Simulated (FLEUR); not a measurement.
# Energy of Al along an even scaling of the cell

System: Al (1 atom in the cell).
Method: Kohn-Sham DFT of a periodic cell, PZ, all-electron, spin-polarised (FLEUR MaX-R8.1 (later development tree)).

The 5 runs differ only in the geometry, by an even scaling of the cell at fixed fractional positions. The structure derives from a Materials Project entry.

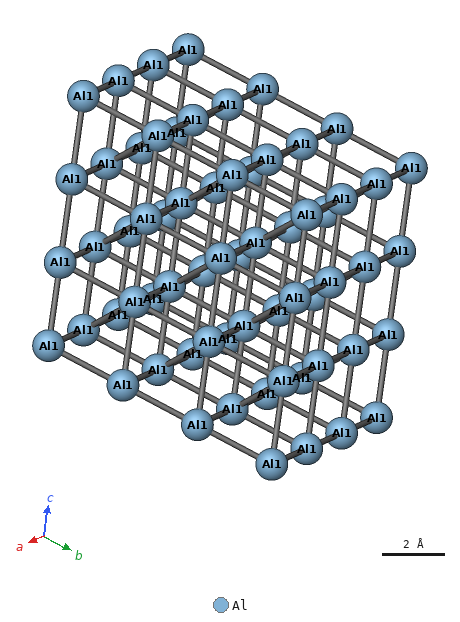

Figure 1. The structure of run 3 (ball-and-stick view of the cell of the calculation, repeated 3 × 3 × 3, seen slightly off an axis; atoms are numbered from 1 in the order of the input).

**Input of run 3**
```
<?xml version="1.0" encoding="UTF-8" standalone="no"?>
<fleurInput fleurInputVersion="0.39">
   <comment>
      Al                                                                                                  
   </comment>
   <calculationSetup>
      <cutoffs Kmax="3.8" Gmax="11.8" GmaxXC="11.8" numbands="0"/>
      <scfLoop itmax="60" minDistance="0.00001" maxIterBroyd="15" imix="Anderson" alpha="0.05" precondParam="0.0" spinf="2.0" sdNocoIR="T"/>
      <coreElectrons ctail="T" frcor="F" kcrel="0" coretail_lmax="0"/>
      <xcFunctional name="pz" relativisticCorrections="F"/>
      <magnetism jspins="2"/>
      <soc l_soc="F" theta="0.0" phi="0.0" spav="F"/>
      <expertModes spex="0" secvar="F"/>
      <geometryOptimization l_f="F" forcealpha="1.0" forcemix="BFGS" epsdisp="0.00001" epsforce="0.00001"/>
      <ldaU l_linMix="F" mixParam="0.05" spinf="1.0"/>
   </calculationSetup>
   <cell>
      <bzIntegration valenceElectrons="11.0" mode="gauss" fermiSmearingEnergy="0.00734986">
         <kPointListSelection listName="default-1"/>
         <!-- k-points included here -->
         <xi:include xmlns:xi="http://www.w3.org/2001/XInclude" href="kpts.xml"> </xi:include>
      </bzIntegration>
      <!-- symmetry operations included here -->
      <xi:include xmlns:xi="http://www.w3.org/2001/XInclude" href="sym.xml"> </xi:include>
      <bulkLattice scale="1.0000000000">
         <bravaisMatrix>
            <row-1>   -3.0069675284447888     3.0069675284447888     3.0069675284447888</row-1>
            <row-2>    3.0069675284447888    -3.0069675284447888     3.0069675284447888</row-2>
            <row-3>    3.0069675284447888     3.0069675284447888    -3.0069675284447888</row-3>
         </bravaisMatrix>
      </bulkLattice>
   </cell>
   <atomSpecies>
      <species name="Aluminum (.500" element="Al" atomicNumber="13">
         <mtSphere radius="2.36" gridPoints="797" logIncrement="0.014"/>
         <atomicCutoffs lmax="10" lnonsphr="8"/>
         <electronConfig flipSpins="F">
            <coreConfig>(1s1/2)</coreConfig>
            <valenceConfig>(2s1/2) (2p1/2) (2p3/2) (3s1/2) (3p1/2) (3p3/2)</valenceConfig>
            <stateOccupation state="(3p1/2)" spinUp="0.1666666666667" spinDown="0.1666666666667"/>
            <stateOccupation state="(3p3/2)" spinUp="0.5833333333333" spinDown="0.0833333333333"/>
         </electronConfig>
         <energyParameters s="3" p="3" d="3" f="4"/>
         <lo type="SCLO" l="0" n="2" eDeriv="0"/>
         <lo type="SCLO" l="1" n="2" eDeriv="0"/>
         <lo type="SCLO" l="2" n="3" eDeriv="2"/>
         <lo type="SCLO" l="3" n="4" eDeriv="2"/>
      </species>
   </atomSpecies>
   <atomGroups>
      <atomGroup species="Aluminum (.500">
         <relPos label="                   1">.0000000000 .0000000000 .0000000000</relPos>
         <force calculate="T" relaxXYZ="TTT"/>
      </atomGroup>
   </atomGroups>
   <output dos="F" band="F" slice="F">
      <checks vchk="F" cdinf="F"/>
      <bandDOS minEnergy="-.5*Htr" maxEnergy="0.5*Htr" sigma="0.015" storeEVData="T"/>
      <vacuumDOS vacdos="F" integ="F" star="F" nstars="0" locx1="0.0" locy1="0.0" locx2="0.0" locy2="0.0" nstm="0" tworkf="0.0"/>
      <unfoldingBand unfoldBand="F" supercellX="1" supercellY="1" supercellZ="1"/>
      <plotting iplot="0" polar="F">
         <plot TwoD="T" vec1="  1.0  0.0  0.0" vec2="  0.0  1.0  0.0" vec3="  0.0  0.0  1.0" zero="  0.0  0.0  0.0" file="plot"/>
      </plotting>
      <chargeDensitySlicing numkpt="0" minEigenval="0.0" maxEigenval="0.0" nnne="0" pallst="F"/>
      <specialOutput eonly="F"/>
      <moessbauerParams electricFieldGradient="T" isomerShift="T" coreHyperfine="T" valenceHyperfine="T"/>
      <magneticCircularDichroism mcd="F" energyLo="-10.0" energyUp="0.0"/>
   </output>
  <!-- We include the file relax.xml here to enable relaxations (see documentation) -->
  <xi:include xmlns:xi="http://www.w3.org/2001/XInclude" href="relax.xml"> <xi:fallback/> </xi:include>
</fleurInput>
```

Command:
```bash
inpgen -f crystal.txt -profile fastHighL; fleur_MPI
```

Lattice vectors (Å) and fractional positions of run 3:
```
  -1.591219    1.591219    1.591219
   1.591219   -1.591219    1.591219
   1.591219    1.591219   -1.591219
Al  0.000000  0.000000  0.000000
```

Run 2 has the same physical settings and fractional positions; its lattice vectors (Å) are:
```
  -1.569713    1.569713    1.569713
   1.569713   -1.569713    1.569713
   1.569713    1.569713   -1.569713
```

**Results, with one run withheld**

```tsv
run	volume per atom (Å³)	free energy per atom, from the lowest run given (meV)
1	15.149	18.52
2	15.471	?
3	16.116	0.00
4	16.760	3.57
5	17.083	9.30
```

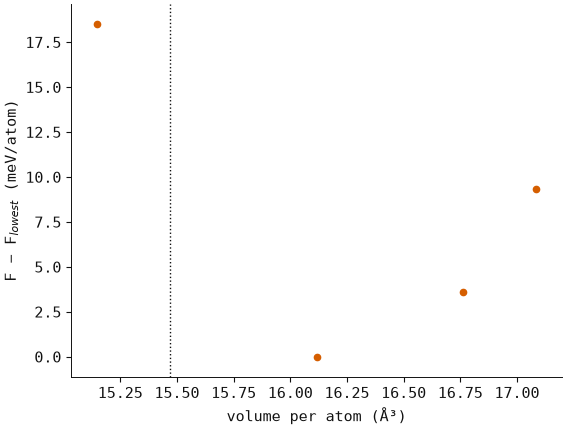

Figure 2. Free energy per atom of the runs given; the dotted line marks run 2.

Fit the runs given and predict run 2.

A quadratic polynomial in V^(−2/3) (the Birch–Murnaghan form), fitted to the 4 runs given, misses them by at most 0.01 meV per atom. With x = V^(−2/3) − 0.15588 Å⁻², it reads F = −0.19222 − 76.89 x + 3.4709e+05 x² (meV per atom). At run 2 it gives 8.72 meV per atom, and the run itself gives 8.76. The fit has its minimum at 16.231 Å³ per atom, where V d²F/dV² gives 74.1 GPa: the bulk modulus at this level, since symmetry fixes the shape and the positions.

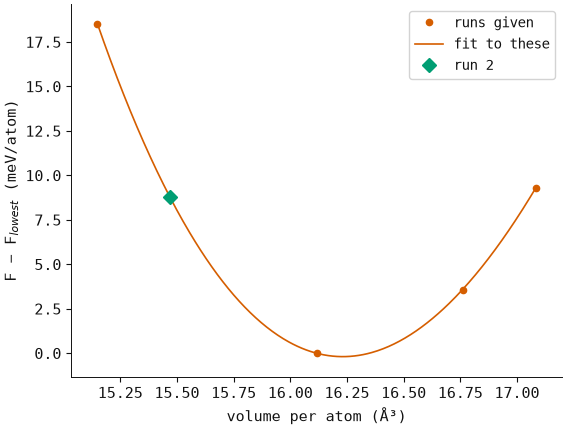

Figure 3. The fit and the withheld run.

**Output (run 2)**
```
Welcome to FLEUR        (www.flapw.de)
      MaX-Release 8.1          (www.max-centre.eu)

 ========== k-point set info ==========
 Selected k-point list: default-1
 k-point list type: mesh
 12 x 12 x 12
 Number of k points: 72

 ------------Calculation Setup---------------------------
 Number of MPI-tasks      :            1
 Number of PE/node        :            1
 Number of OMP-threads    :            1
 Most efficient MPI parallelization for:
           1           2           3           4           6           8           9          12          18          24          36          72
 Additional eigenvalue parallelization possible
 Number of basis functions:          132
 Approximate size of matrices (H+S) per k-point:         0.000 GB
 --------------------------------------------------------

 Iteration:     1   Distance:       3.81950631 me/bohr^3

 Iteration:     2   Distance:       3.60634247 me/bohr^3

 Iteration:     3   Distance:       1.25028940 me/bohr^3

 Iteration:     4   Distance:       0.54953635 me/bohr^3

 Iteration:     5   Distance:       0.45760680 me/bohr^3

 Iteration:     6   Distance:       0.03944902 me/bohr^3

 Iteration:     7   Distance:       0.07171174 me/bohr^3

 Iteration:     8   Distance:       0.00307828 me/bohr^3

 Iteration:     9   Distance:       0.00241475 me/bohr^3

 Iteration:    10   Distance:       0.00009009 me/bohr^3

 Iteration:    11   Distance:       0.00011326 me/bohr^3

 Iteration:    12   Distance:       0.00000703 me/bohr^3

 ********************************************************************
 Run finished successfully
 Stop message:
   all done
 ********************************************************************
```

Cost: 5 timed runs behind this (PZ equation of state) took 9.2 to 11 s of wall time each (median 9.7 s), on one thread of Intel Xeon Platinum 8488C (Sapphire Rapids). The hosts were shared with other jobs, which can slow a run.
